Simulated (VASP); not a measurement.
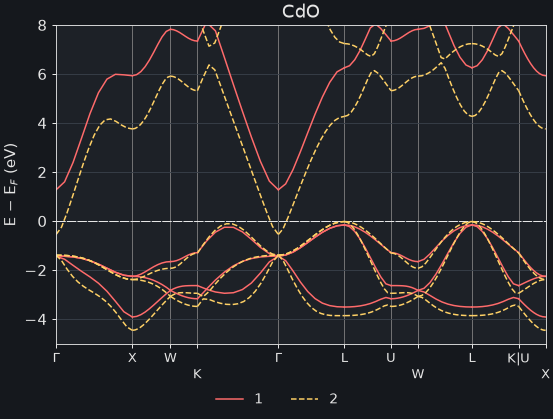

Band structures of rocksalt CdO, space group Fm-3m (No. 225), 2 atoms in the primitive cell (cubic a = 4.695 Å), by two methods on the same cell. Each is counted from its own Fermi level.

> Which curve is which? The methods: PBEsol, TB-mBJ.

1 is TB-mBJ; 2 is PBEsol. TB-mBJ gives a gap of 1.43 eV along the path and PBEsol gives a metal.

Settings. TB-mBJ: VASP PAW PBE potentials, release 64 (Cd, O), no spin polarisation, no spin-orbit coupling, 8×8×8 k mesh, 520 eV cutoff, Gaussian smearing of 0.02 eV (VASP). PBEsol: VASP PAW PBE potentials, release 64 (Cd, O), no spin polarisation, no spin-orbit coupling, 8×8×8 k mesh, 520 eV cutoff, Gaussian smearing of 0.02 eV (VASP).

The PAW data sets were made with another functional. PBEsol: a semilocal functional can make such a compound a metal by letting its bands overlap. PBEsol: the k mesh is thin for a metal, so its Fermi level is uncertain by some hundredths of an eV. TB-mBJ: this is a model potential built to give gaps, with no total energy.

Wall-clock times with 2 atoms in the input: PBEsol band structure, 25 s on one MPI rank of AMD EPYC 9R14 (Zen 4); TB-mBJ band structure, 68 s on one MPI rank of Intel Xeon 6975P-C (Granite Rapids). Launch command: `mpirun -np 1 vasp_std > vasp.out`. Each time covers all that its run computed. The hosts were shared with other jobs, which can slow a run.
